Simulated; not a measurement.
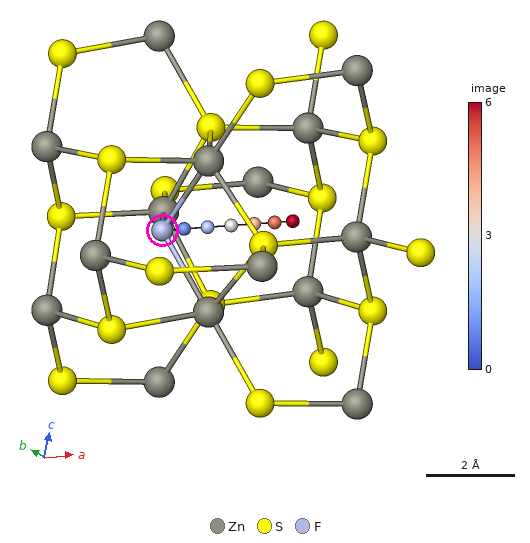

NEB run on a defect cell of composition Zn$_{6}$S$_{6}$F (cell charge −1) (13 atoms in the cell). Images are numbered from 0 (start) to 6 (end). The start is drawn whole; smaller spheres mark the moving atoms (F) in the later images, joined by lines and coloured by the number of the image. Style: ball-and-stick. Shown: the atoms within 5.8 Å of the middle of the path, slightly off an axis. The moving atom is ringed, with any periodic copies. Bonds to atoms that aren't drawn are left out.

All numbers below come from an electronic-structure code, DFT PBE, scalar-relativistic, plane waves, PAW. Set-up: plane-wave cutoff 420 eV; k-point mesh 2 × 2 × 2; Gaussian smearing 0.02 eV; 5 movable images; climbing image.

Describe the path and its energy.

Answer. The F atom travels furthest, 3.15 Å from end to end, along +a, on a straight line. At the highest image its nearest neighbour (Zn) is 2.15 Å away, against 2.16 Å at the start, and the surrounding atoms stand up to 0.23 Å off the mean of their end positions. The two ends have the same energy, and the highest point, image 3, lies 0.90 eV above the start. The band converged in 4 iterations. The largest component of the band force went from 2.3 to 0.04 eV/Å. The climbing image converged on the top of the path. Its curvatures weren't checked.

Limits of the set-up: the periodic images lie only 6.3 Å apart, so the values are limited by the cell's size; the cell is charged, on a uniform background, and energies carry no finite-size correction.

The run took 55 s on 4 threads of Arm Neoverse V2, on a shared host, peak memory 1.1 GiB.
